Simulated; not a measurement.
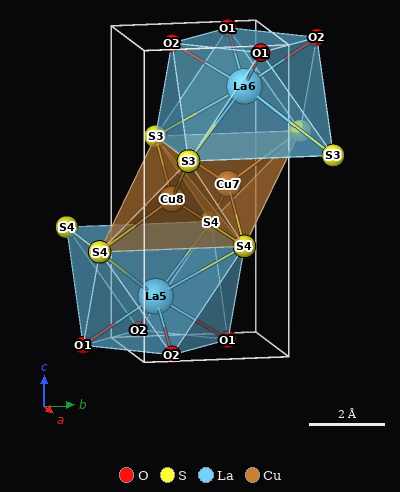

The structure of run 1 (polyhedral view of the cell of the calculation, seen slightly off an axis; polyhedra are completed across the faces of the cell; atoms are numbered from 1 in the order of the input).

# What a change does: geometry relaxation on LaCuSO

System: LaCuSO (P4/nmm, 8 atoms in the cell).
Method of run 1: DFT with PBEsol, PAW plane waves, no spin polarisation.

The structure derives from an entry of the Crystallography Open Database. Text and figures count atoms from 1; the logs count them from 0 in places.

## Input file, run 1
```yaml
crystal:
  lattice:
    - [3.997674, 0.0, 0.0]
    - [0.0, 3.997674, 0.0]
    - [0.0, 0.0, 8.520465]
  atoms:
    - { symbol: O, position: [0.25, 0.75, 0.0] }
    - { symbol: O, position: [0.75, 0.25, 0.0] }
    - { symbol: S, position: [0.25, 0.25, 0.661] }
    - { symbol: S, position: [0.75, 0.75, 0.339] }
    - { symbol: La, position: [0.25, 0.25, 0.1478] }
    - { symbol: La, position: [0.75, 0.75, 0.8522] }
    - { symbol: Cu, position: [0.25, 0.75, 0.5] }
    - { symbol: Cu, position: [0.75, 0.25, 0.5] }
  symmetry: { tolerance: 0.0003 }
kpoints:
  mp_grid: { grid: [5, 5, 2], shift: [0, 0, 0] }
magnetization:
  spin_polarized: false
scf:
  occupations: { method: fermi_dirac, width: 0.0123 }
hamiltonian:
  pseudopotentials: { kind: paw }
  xc: pbesol
basis:
  ecutwfc: 420
output:
  forces: true
  stress: true
  eigenvalues: true
  write_density: true
  write_potential: true
  elf: true
  volumetric_format: npy
relax:
  max_steps: 40
  cell: {}
```

Command:
```bash
dft run input.yaml --threads 1 --pin off --max-ram 2560MiB --backend cpu --events-out ev --progress --plain --runs-dir out
```

Hardware: 1 thread of Arm Neoverse V2, 24 GiB of memory available, shared host.

## Output, shortened to warnings, some set-up lines, iterations and results (run 1)
```
Basis set: ecut = 420 eV, 2653 PW (Γ), exchange–correlation on 54×54×120 points (8 copies of the dense FFT grid, shifted against one another)
Symmetry: 16 space group operations
k-points: 12 of 50
Initial density: superposition of atomic densities (neutral atoms: chi_scale 0, normalization atom), corrected by the library's trained network
[...]
SCF iter   1: F=—  HF=-28403.236576 eV  |F-HF|=—  |Δ(HF+E_count)|=         —  Δρ=1.30e-2  dr2=1.86e-1  ethr=1.77e-3  ⟨swp⟩=8.1  Hψ=2493  notcnv=0
SCF iter   2: F=—  HF=-28403.204711 eV  |F-HF|=—  |Δ(HF+E_count)|=   3.19e-2  Δρ=6.61e-3  dr2=4.71e-2  ethr=2.22e-4  ⟨swp⟩=3.4  Hψ=1210  notcnv=0  defer=51
SCF iter   3: F=—  HF=-28403.194893 eV  |F-HF|=—  |Δ(HF+E_count)|=   9.82e-3  Δρ=3.84e-3  dr2=1.48e-2  ethr=5.60e-5  ⟨swp⟩=3.3  Hψ=1124  notcnv=0  defer=51
SCF iter   4: F=—  HF=-28403.192580 eV  |F-HF|=—  |Δ(HF+E_count)|=   2.31e-3  Δρ=1.13e-3  dr2=2.06e-3  ethr=1.76e-5  ⟨swp⟩=2.8  Hψ=817  notcnv=0  defer=51
SCF iter   5: F=—  HF=-28403.192289 eV  |F-HF|=—  |Δ(HF+E_count)|=   2.91e-4  Δρ=3.91e-4  dr2=1.90e-4  ethr=2.46e-6  ⟨swp⟩=2.1  Hψ=961  notcnv=0  defer=51
[... 75 lines ...]
SCF iter   4: F=—  HF=-28403.285806 eV  |F-HF|=—  |Δ(HF+E_count)|=  7.86e-10  Δρ=1.02e-6  dr2=8.10e-10  ethr=2.73e-12  ⟨swp⟩=2.0  Hψ=873  notcnv=0
SCF iter   5: F=—  HF=-28403.285806 eV  |F-HF|=—  |Δ(HF+E_count)|=  1.75e-10  Δρ=2.74e-7  dr2=9.24e-11  ethr=1.00e-12  ⟨swp⟩=2.0  Hψ=857  notcnv=0
SCF iter   6: F=-28403.285806 eV  HF=-28403.285806 eV  |F-HF|=7.28e-12  |Δ(HF+E_count)|=  3.64e-12  Δρ=1.64e-7  dr2=3.15e-11  ethr=1.00e-12  ⟨swp⟩=6.7  Hψ=3057  notcnv=0
SCF 9 converged in 6 iterations: F = -28403.285806 eV  dr2 = 3.15e-11
relax step   9: F+E_penalty+E_count = -28403.28580566 eV  Δ(F+E_penalty+E_count) = +1.173e-4 eV  max|allowed force component| = 6.619e-4 eV/Å  Δτ_max = 0.0000 Å  P = -0.000 …
basis re-selected at this cell: Δ(F+E_penalty+E_count) = +1.173e-4 eV, ΔP = -0.001 GPa vs the last step (what re-selecting the basis moved, of the pressure what is left beyond the Pulay correction that the steps carried, after the strain that the cell walked since its last selection, with what the …
SCF converged after 6 iterations
Free energy (F): -28403.285806 eV
Harris-Foulkes:  -28403.285806 eV  (|F-HF|=7.28e-12)
Internal energy: -28403.285806 eV  (E = F + TS)
E sigma→0 (E₀):  -28403.285806 eV
Fermi energy:    12.795745 eV
--- Per-component energies (eV) ---
  E_band       = -830.310769
  E_kinetic    = 1556.464225
  E_local      = -13767.159142  (includes V_loc(G=0)·N_el)
  E_nonlocal   = 1149.478769
  E_hartree    = 6130.012474
  E_xc         = -795.743024
  E_vxc        = -891.141907  (∫ρ·V_xc dr)
  E_paw        = -15398.942144  (= ΣΔE_a)
  E_vpaw       = -1137.982637  (= ΣTr[D̂ρ^β])
  E_aug_tail   = 0.005284  (compensation charges beyond the density's cutoff)
  E_ewald      = -7278.348146
  E_core_change = 0.945898  (= ΣΔE_core)
  E_smearing   = -0.000000  (= −TS)
  E_closure    = -0.000000  (closes the sum)
  Σ components = -28403.285806   (vs F -28403.285806, Δ=0.00e0)
--- Forces (eV/Å), atoms counted from 1 ---
  atom   1  O      0.00000000     0.00000000    -0.00000000
  atom   2  O      0.00000000     0.00000000    -0.00000000
  atom   3  S     -0.00000000     0.00000000     0.00001138
  atom   4  S     -0.00000000     0.00000000    -0.00001138
  atom   5  La    -0.00000000     0.00000000     0.00066193
  atom   6  La    -0.00000000     0.00000000    -0.00066193
  atom   7  Cu    -0.00000000     0.00000000     0.00000000
  atom   8  Cu     0.00000000     0.00000000    -0.00000000
  max |Σ_I F_I| component: 3.04e-17 eV/Å
--- Stress (GPa, compression-positive) ---
       -0.000883       0.000000       0.000000
        0.000000      -0.000883       0.000000
        0.000000       0.000000       0.001348
  P = ⅓ Tr σ = -0.0001 GPa (-0.001 kbar)
--- Relaxed structure (7 steps of the walk, 6 accepted, 2 SCFs on fresh bases) ---
  F+E_penalty+E_count = -28403.28580566 eV   max|allowed force component| = 6.619e-4 eV/Å   (the final SCF, on the basis selected at the relaxed cell)
  cell:  # Å, volume = 129.8481 Å³
    - [3.9354449615964158, 9.821047879599387e-35, 0.0]
[...]
```

For run 2 the input was changed thus:
```diff
+  mixing: { preconditioner: ldos }
+  hubbard: { sites: [{ species: Cu, l: d, u_eff: 1.0 }], double_counting: fll }
-  write_density: true
-  write_potential: true
-  elf: true
-  volumetric_format: npy
```

What does this change do to the results?

The total energies belong to different models, so their difference says nothing on which is more stable or more accurate. The gap on the mesh goes from 1.54 to 1.65 eV. The volume per atom goes from 16.23 to 16.27 Å³. The SCF takes 71 iterations over all geometry steps against 67. The two runs start from different initial densities, which also moves the count.

## Output, shortened to warnings, some set-up lines, iterations and results (run 2)
```
Basis set: ecut = 420 eV, 2653 PW (Γ), exchange–correlation on 54×54×120 points (8 copies of the dense FFT grid, shifted against one another)
Symmetry: 16 space group operations
k-points: 12 of 50
Initial density: superposition of atomic densities (chi_scale 0.1, normalization cell, long waves of neutral atoms under a Hubbard term (reshape's long-wave potential 0.48 eV rms, cloud 3.12 Å wide))
[...]
SCF iter   1: F=—  HF=-28404.443872 eV  |F-HF|=—  |Δ(HF+E_count)|=         —  Δρ=9.25e-2  dr2=1.01e1  ethr=3.10e-3  ⟨swp⟩=6.7  Hψ=2279  notcnv=0
SCF iter   2: F=—  HF=-28420.352019 eV  |F-HF|=—  |Δ(HF+E_count)|=    1.59e1  Δρ=2.30e-1  dr2=5.38e1  ethr=3.10e-3  ⟨swp⟩=8.9  Hψ=3032  notcnv=0  defer=45  recentre
SCF iter   3: F=—  HF=-28403.080072 eV  |F-HF|=—  |Δ(HF+E_count)|=    1.73e1  Δρ=2.08e-2  dr2=4.34e-1  ethr=3.10e-3  ⟨swp⟩=8.2  Hψ=2588  notcnv=0  defer=51
SCF iter   4: F=—  HF=-28403.028280 eV  |F-HF|=—  |Δ(HF+E_count)|=   5.18e-2  Δρ=7.25e-3  dr2=1.34e-1  ethr=5.17e-4  ⟨swp⟩=6.5  Hψ=1468  notcnv=0  defer=51
SCF iter   5: F=—  HF=-28403.018953 eV  |F-HF|=—  |Δ(HF+E_count)|=   9.33e-3  Δρ=6.49e-3  dr2=7.66e-2  ethr=1.60e-4  ⟨swp⟩=5.2  Hψ=1265  notcnv=0  defer=51
[... 79 lines ...]
SCF iter   4: F=—  HF=-28403.090461 eV  |F-HF|=—  |Δ(HF+E_count)|=   1.12e-8  Δρ=2.06e-6  dr2=5.81e-9  ethr=1.77e-11  ⟨swp⟩=2.1  Hψ=957  notcnv=0
SCF iter   5: F=—  HF=-28403.090461 eV  |F-HF|=—  |Δ(HF+E_count)|=   1.14e-9  Δρ=6.31e-7  dr2=3.32e-10  ethr=6.92e-12  ⟨swp⟩=2.0  Hψ=966  notcnv=0
SCF iter   6: F=-28403.090461 eV  HF=-28403.090461 eV  |F-HF|=1.82e-11  |Δ(HF+E_count)|=  4.73e-11  Δρ=1.10e-7  dr2=2.56e-11  ethr=1.00e-12  ⟨swp⟩=4.1  Hψ=2583  notcnv=0
SCF 9 converged in 6 iterations: F = -28403.090461 eV  dr2 = 2.56e-11
relax step   9: F+E_penalty+E_count = -28403.09046116 eV  Δ(F+E_penalty+E_count) = +2.411e-4 eV  max|allowed force component| = 3.298e-4 eV/Å  Δτ_max = 0.0000 Å  P = -0.001 …
basis re-selected at this cell: Δ(F+E_penalty+E_count) = +2.411e-4 eV, ΔP = -0.001 GPa vs the last step (what re-selecting the basis moved, of the pressure what is left beyond the Pulay correction that the steps carried, after the strain that the cell walked since its last selection, with what the …
SCF converged after 6 iterations
Free energy (F): -28403.090461 eV
Harris-Foulkes:  -28403.090461 eV  (|F-HF|=1.82e-11)
Internal energy: -28403.090461 eV  (E = F + TS)
E sigma→0 (E₀):  -28403.090461 eV
Fermi energy:    12.693974 eV
--- Per-component energies (eV) ---
  E_band       = -837.578749
  E_kinetic    = 1556.662380
  E_local      = -13781.079315  (includes V_loc(G=0)·N_el)
  E_nonlocal   = 1151.961519
  E_hartree    = 6138.540570
  E_xc         = -795.465021
  E_vxc        = -890.769484  (∫ρ·V_xc dr)
  E_hubbard    = 0.187502  (on-site DFT+U / exact-exchange correction)
  E_vhub       = -9.433460  (the Hubbard potential's part of the band-sum identity)
  E_paw        = -15401.101330  (= ΣΔE_a)
  E_vpaw       = -1142.006394  (= ΣTr[D̂ρ^β])
  E_aug_tail   = 0.005325  (compensation charges beyond the density's cutoff)
  E_ewald      = -7273.747988
  E_core_change = 0.945898  (= ΣΔE_core)
  E_smearing   = -0.000000  (= −TS)
  E_closure    = -0.000000  (closes the sum)
  Σ components = -28403.090461   (vs F -28403.090461, Δ=0.00e0)
--- Forces (eV/Å), atoms counted from 1 ---
  atom   1  O      0.00000000     0.00000000     0.00000000
  atom   2  O      0.00000000     0.00000000     0.00000000
  atom   3  S      0.00000000     0.00000000     0.00000018
  atom   4  S     -0.00000000     0.00000000    -0.00000018
  atom   5  La     0.00000000     0.00000000     0.00032985
  atom   6  La     0.00000000     0.00000000    -0.00032985
  atom   7  Cu     0.00000000     0.00000000    -0.00000000
  atom   8  Cu     0.00000000     0.00000000     0.00000000
  max |Σ_I F_I| component: 5.26e-18 eV/Å
--- Stress (GPa, compression-positive) ---
       -0.001512       0.000000       0.000000
        0.000000      -0.001512       0.000000
        0.000000       0.000000       0.000134
  P = ⅓ Tr σ = -0.0010 GPa (-0.010 kbar)
Occupation matrices written to [file]
--- Relaxed structure (7 steps of the walk, 6 accepted, 2 SCFs on fresh bases) ---
[...]
```

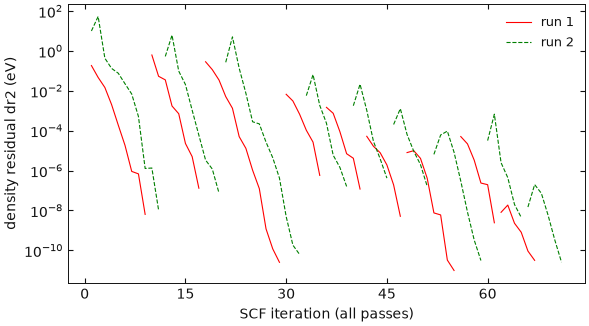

Convergence of the two runs: density residual dr2 against the SCF iteration. A break in a curve parts two SCF passes. Run 1 takes 67 iterations in all, and run 2 takes 71.

## The two runs side by side

```tsv
quantity	run 1	run 2
outcome	converged	converged
free energy per atom (eV)	−3550.4107	−3550.3863
gap on the mesh (eV)	1.54	1.65
pressure (GPa)	0.00	0.00
volume per atom (Å³)	16.23	16.27
largest force (eV/Å)	0.001	0.000
SCF iterations	67	71
irreducible k-points	12	12
wall time (shared host)	76 s	87 s
```
